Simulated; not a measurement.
## A point defect in Al2O3: an electron-density study

Supercell: a = 6.00 Å, b = 7.94 Å, c = 11.66 Å, α = 92.79°, β = 97.39°, γ = 100.89°.

All numbers below come from DFT PBE, scalar-relativistic, plane waves, PAW.

Core electrons are frozen (PAW), so the maps are meaningful between the atoms, not at the nuclei.

### 1. The defect

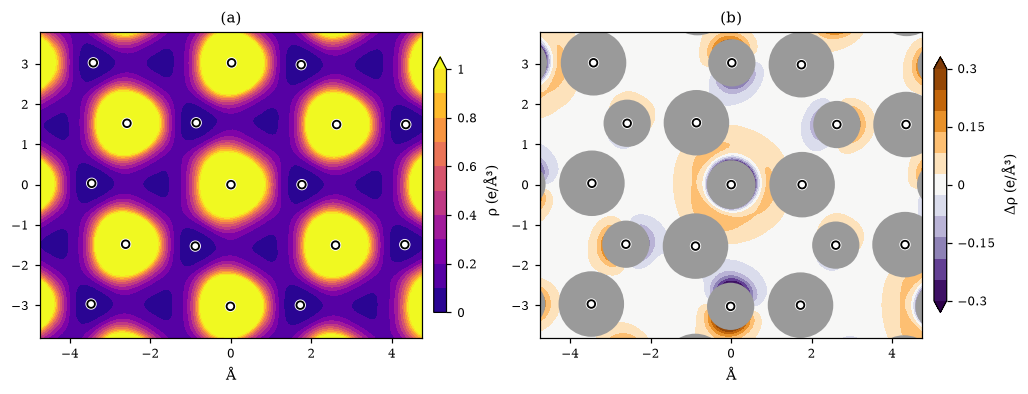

A point defect in Al2O3, in a 60-site supercell (relaxed): (a) valence pseudo-density and (b) its difference from the perfect crystal, on a plane through the defect site (centre) and two of its neighbours; periodic copies of the defect may show near the edges. Circles mark nuclei; grey discs cover the cores in (b).

Host space group R3m; k mesh 2×2×1, Gaussian smearing of 0.05 eV; spin-polarised. The host cell comes from a database of computed structures, not from a measurement. Periodic copies of the defect are only 6.0 Å apart, so its states may overlap. The defect started at one place with small seeded moments; other sites and spin states weren't tried.

Which defect is it: interstitial H, N on an oxygen site or an aluminium vacancy?

Answer. N on an oxygen site: the site holds an atom whose density differs from that of its host twins. Counted by group (filled d shells left out), the cell holds 1 valence electron fewer than the perfect one.

### 2. Spin

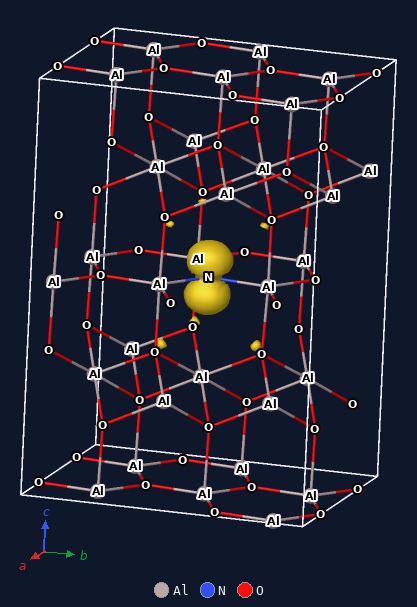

N on an oxygen site in Al2O3 (60-site supercell, relaxed). Spin density (up less down): yellow surfaces at +0.1, none at −0.1 e/Å³, in the supercell (defect at the centre) seen slightly off an axis.

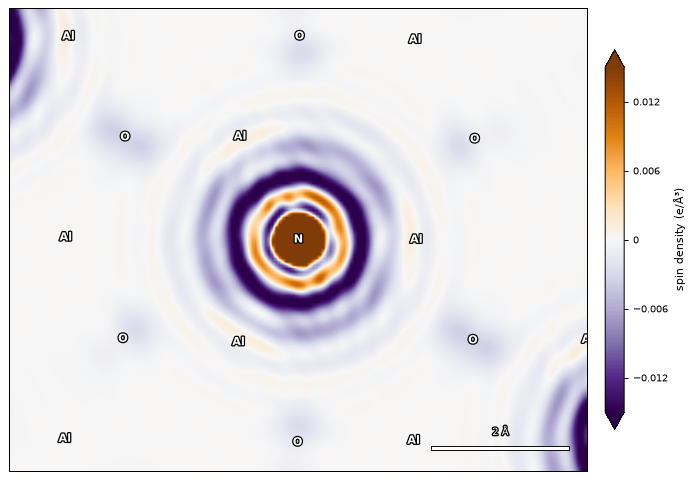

Also shown: a map on a plane through the defect site (centre) and two of its neighbours; periodic copies of the defect may show near the edges.

How large is the moment, and where does it sit?

Answer. The supercell carries 1.0 μB. The unpaired spin is localised: about 90 % of it stands above the even share that like atoms far from the site hold, and about 70 % lies on the four atoms within 1.8 Å of the site, out of 60. The largest shares are on the N atom at the site (75 %). Shares are sums over atomic cells sized by the Bader volumes, so neighbours' cells catch the tails of the central atom's orbitals, and their own moments can be near zero or opposite.

### 3. States near the Fermi level

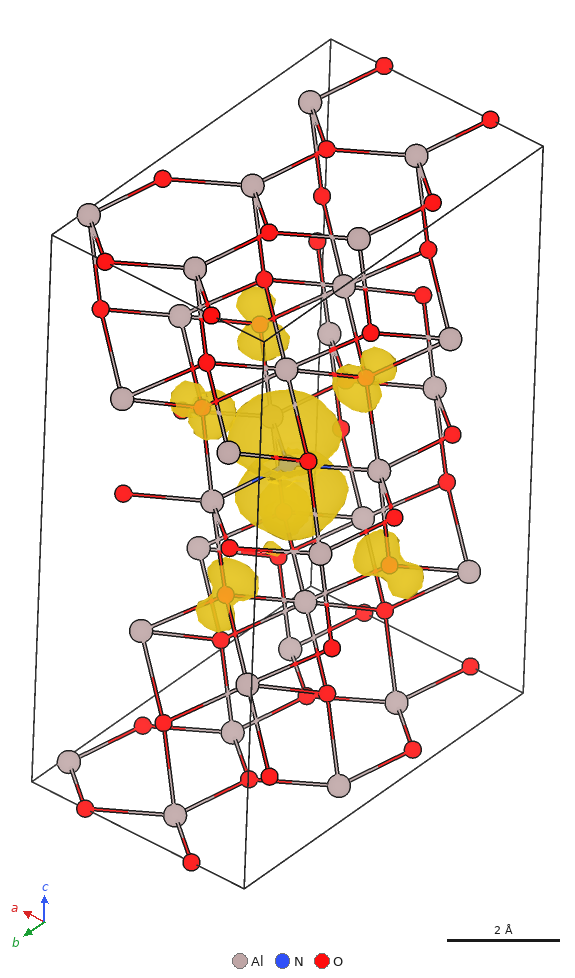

*N on an oxygen site in Al2O3 (60-site supercell, relaxed). Density of the Kohn–Sham states between +0.59 and +0.73 eV from the Fermi level (set midway between the highest filled and lowest empty level), scaled to one electron: yellow surface at 0.02 1/Å³, in the supercell (defect at the centre) seen at an oblique angle.*

Describe this state.

Answer. The state is localised: about 90 % of it stands above the even share that like atoms far from the site hold, and about 65 % lies on the four atoms within 1.8 Å of the site, out of 60. The largest shares are on the N atom at the site (65 %).
Shares are sums over atomic cells sized by the Bader volumes.
Projected on a minimal set of atomic orbitals, a measure other than the cells, its character is N 2p (70 %) and O 2p (25 %).
The window holds 1 spin-orbital, empty, all of one spin.
The perfect supercell's gap on this k mesh is 4.3 eV (semilocal functionals narrow gaps, and a coarse mesh can miss the band edges).

### 4. Changing the charge

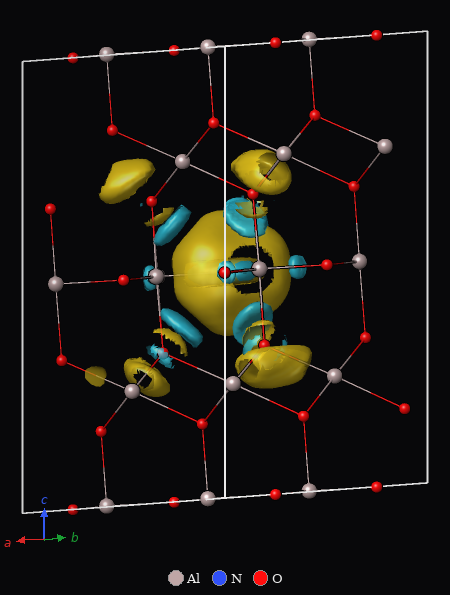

*N on an oxygen site in Al2O3 (60-site supercell, charge −1 at the neutral defect's positions). Change of density from the neutral defect, for each electron added, positive where density is gained: yellow surfaces at +0.01 and cyan ones at −0.01 1/Å³, in the supercell (defect at the centre) seen along [110] (the regions close to the nuclei are left out). Cores are masked to 0.8 Å (Al), 0.6 Å (N) and 0.6 Å (O).*

Host space group R3m; k mesh 2×2×1, Gaussian smearing of 0.05 eV; spin-polarised; the charge is compensated by a uniform background, with no correction for the cell's size. The host cell comes from a database of computed structures, not from a measurement. Periodic copies of the defect are only 6.0 Å apart, so its states may overlap. The defect started at one place with small seeded moments; other sites and spin states weren't tried.

Where does the charge come from or go?

Answer. The map is the change of the whole density, so it holds the host's screening as well as the carrier: about 40 % of it stands above the even share that like atoms far from the site hold, and about 40 % lies on the four atoms within 1.8 Å of the site, out of 60. The largest shares are on the N atom at the site (40 %). Shares are sums over atomic cells sized by the Bader volumes. The moment goes from 1.0 to 0.0 μB. The moment changes by about one μB, so the electron added is of one spin; this alone doesn't say whether it belongs to the defect or to a host band.

Run times: 3.5 min (neutral defect), 7.1 s (perfect supercell), 24 s (state densities) and 3.3 min (charged defect), on 4 threads of Arm Neoverse V1, on a shared host.
